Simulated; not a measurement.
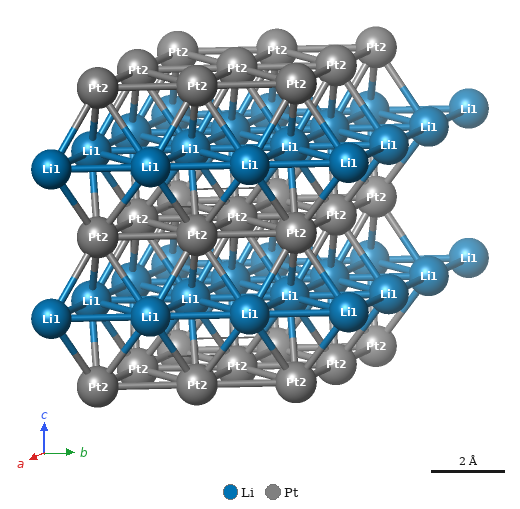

This is a crystal of LiPt (set up in P-6m2). A ball-and-stick model of the cell of the calculation, repeated 3 × 3 × 2 with one cell outlined, seen slightly off an axis.

Method: DFT r2SCAN, scalar-relativistic, plane waves, PAW. Settings: plane-wave cutoff 500 eV; k-point mesh 18 × 18 × 10; occupations gaussian; smearing width 0.1 eV; no spin polarisation.

Now this is done to it. The volume is changed by −6.0 %. The cell's shape and the atoms are relaxed at that volume.

Q: What is the effect?

A: It costs 19.9 meV per atom. Pressure: 0.0 GPa before, 8.3 GPa after. Both are metals. The volume changes by −6.0 %, with a = b 2.739 → 2.705 Å (−1.3 %), c 4.187 → 4.038 Å (−3.6 %). The atoms keep their places relative to the cell (all moves are under 0.005 Å). Some distances before and after: Li–Pt 2.624 → 2.552 Å, Li–Li 2.739 → 2.705 Å, Pt–Pt 2.739 → 2.705 Å. The space group stays P-6m2 (No. 187).

Drawn alike, the variant:

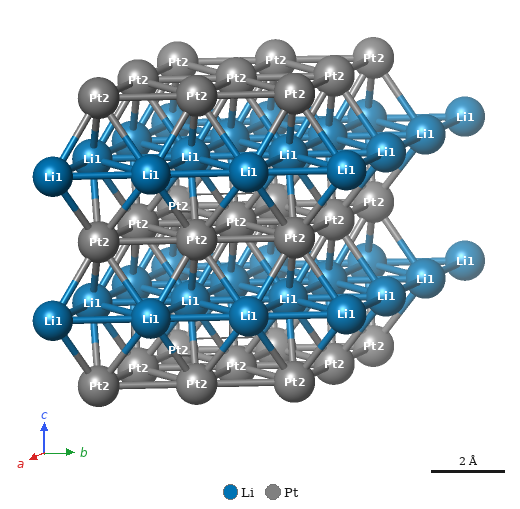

Wall times with 2 atoms in the input: r2SCAN fixed-volume relaxation, 2.1 min; r2SCAN cell relaxation, 3.1 min. They ran on one thread of Arm Neoverse N1. Each time covers all that its run computed. The hosts were shared with other jobs. The program was a development build.
